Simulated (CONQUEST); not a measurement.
## Energy of Cu along an even scaling of the cell

System: Cu (Fm-3m, 2 atoms in the cell).
Method: Kohn-Sham DFT of a periodic cell, PBEsol, PseudoDojo NC PBEsol, no spin polarisation (CONQUEST 1.3).

The 7 runs differ only in the geometry, by an even scaling of the cell at fixed fractional positions. The structure derives from an entry of the Crystallography Open Database.

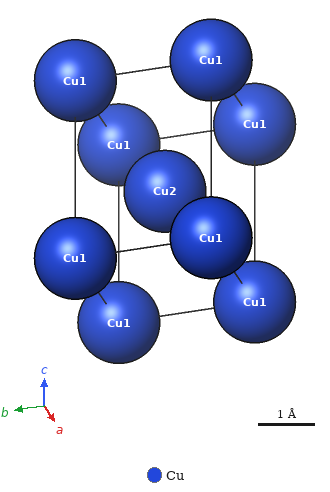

Figure 1. The structure of run 4 (spheres-only view of the cell of the calculation, seen at an oblique angle; atoms are numbered from 1 in the order of the input).

## Input of run 4
```
IO.Title Cu
IO.Coordinates coords.dat
IO.FractionalAtomicCoords T
IO.Iprint 2
IO.Iprint_init 1
General.NumberOfSpecies 1
General.PseudopotentialType hamann
AtomMove.TypeOfRun static
AtomMove.FullStress T
Grid.PointsAlongX 32
Grid.PointsAlongY 32
Grid.PointsAlongZ 40
DM.SolutionMethod diagon
Diag.MPMesh T
Diag.GammaCentred T
Diag.MPMeshX 8
Diag.MPMeshY 8
Diag.MPMeshZ 5
Diag.kT 0.00183747
minE.SCTolerance 1e-6
SC.MaxIters 100
IO.AtomChargeOutput T
%block ChemicalSpeciesLabel
1 63.550 Cu
%endblock
```

Command:
```bash
Conquest
```

Lattice vectors (Å) and fractional positions of run 4:
```
   2.556191    0.000000    0.000000
   0.000000    2.556191    0.000000
   0.000000    0.000000    3.615000
Cu  0.000000  0.000000  0.000000
Cu  0.500000  0.500000  0.500000
```

Run 2 has the same physical settings and fractional positions; its lattice vectors (Å) are:
```
   2.521644    0.000000    0.000000
   0.000000    2.521644    0.000000
   0.000000    0.000000    3.566143
```

## Results, with one run withheld

| run | volume per atom (Å³) | free energy per atom, from the lowest run given (meV) | pressure (GPa) |
| --- | --- | --- | --- |
| 1 | 11.102 | 0.00 | 3.51 |
| 2 | 11.338 | ? | ? |
| 3 | 11.574 | 1.87 | −4.38 |
| 4 | 11.810 | 9.36 | −6.14 |
| 5 | 12.047 | 20.04 | −8.54 |
| 6 | 12.283 | 34.04 | −10.32 |
| 7 | 12.519 | 51.57 | −13.22 |

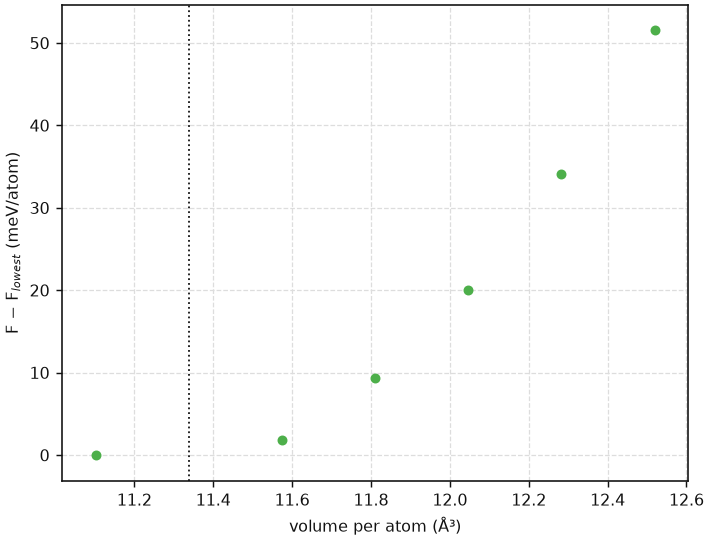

Figure 2. Free energy per atom of the runs given; the dotted line marks run 2.

Fit the runs given and predict run 2.

A cubic polynomial in V^(−2/3) (the Birch–Murnaghan form), fitted to the 6 runs given, misses them by at most 0.20 meV per atom. With x = V^(−2/3) − 0.19214 Å⁻², it reads F = 11.712 − 3923.9 x + 3.0164e+05 x² − 8.202e+05 x³ (meV per atom). At run 2 it gives −1.15 meV per atom, and the run itself gives −2.30. The slope of the fit gives a pressure −dF/dV of −0.73 GPa there, and the run prints −0.80 GPa. The two needn't agree exactly: the fit is approximate, and the printed stress carries an error of its own. The fit has its minimum at 11.279 Å³ per atom, where V d²F/dV² gives 142 GPa: the bulk modulus at this level, since symmetry fixes the shape and the positions.

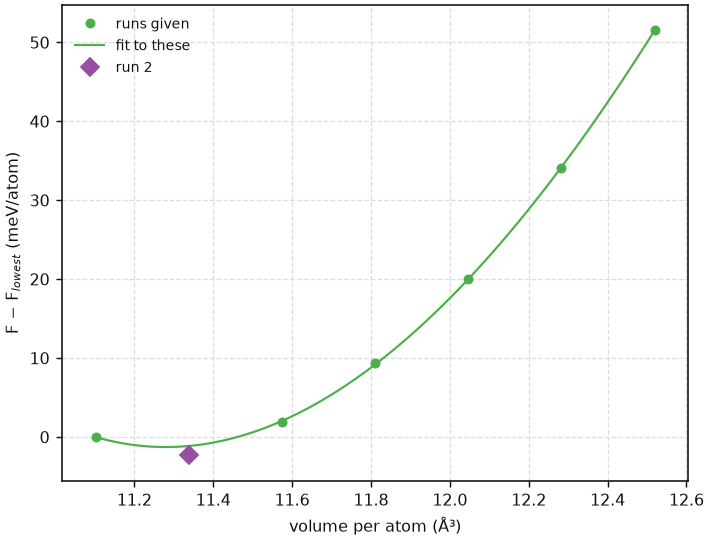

Figure 3. The fit and the withheld run.

## Some lines of the output (run 2)
```
[...]
          DFT Total Energy                 :      -378.866710894886296 Ha
          Free Energy (E-TS)               :      -378.893255888226349 Ha
          DFT Total Energy                 :      -378.892683685150701 Ha
          Free Energy (E-TS)               :      -378.893135773473603 Ha
          DFT Total Energy                 :      -378.892776122596331 Ha
          Free Energy (E-TS)               :      -378.893104546674863 Ha
          DFT Total Energy                 :      -378.892832118223680 Ha
          Free Energy (E-TS)               :      -378.893104642791059 Ha
          DFT Total Energy                 :      -378.892832049439221 Ha
          Free Energy (E-TS)               :      -378.893104580781767 Ha
          DFT Total Energy                 :      -378.892832187382055 Ha
      | Free Energy as E-TS      =      -378.893104580781767 Ha
      |* DFT total energy        =      -378.892832187382055 Ha
    force: Average pressure:     -0.79560050 GPa
```

Notes: With a small basis of atomic orbitals these values can differ much from converged plane-wave results.

Time and hardware: 7 timed runs behind this (PBEsol equation of state) took 1.7 to 2.4 min of wall time each (median 2.1 min), on one thread of AMD EPYC 7R43 (Zen 3). The hosts were shared with other jobs, which can slow a run.
